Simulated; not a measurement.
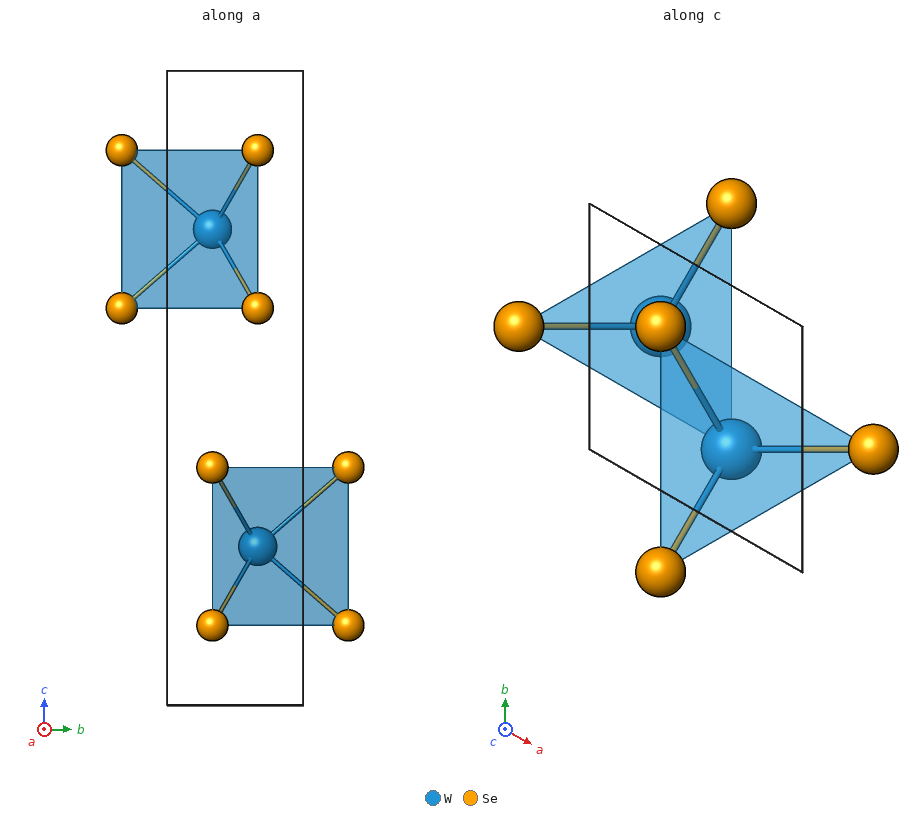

We look at a polyhedral model of the crystal along the a axis and along the c axis. The conventional unit cell is drawn as a box. Some atoms of the next cells are drawn as well.

WSe2, space group P6_3/mmc (No. 194), a = 3.30 Å, b = 3.30 Å, c = 13.36 Å, α = 90.00°, β = 90.00°, γ = 120.00°.

Theory: DFT PBEsol, scalar-relativistic, plane waves, PAW. Numerical settings: 420 eV cutoff, k-point mesh 12×12×2, Gaussian smearing of 0.02 eV, no spin polarisation.

Question: Is it conducting or gapped at this level?

Answer: A semiconductor at this level, with a gap of 1.08 eV on the k-mesh (the true edges may lie between mesh points, so the gap can be somewhat smaller).

The initial geometry was a structure listed in the Materials Project. Later steps of the study changed the cell or its atoms. The atoms were relaxed in a fixed cell with DFT PBEsol, scalar-relativistic, plane waves, PAW.

The PBEsol relaxation behind this (6 atoms in its input) took 60 s of wall time on one thread of Arm Neoverse V1, with a peak memory of 0.51 GiB. The host was shared, and the program was a development build.
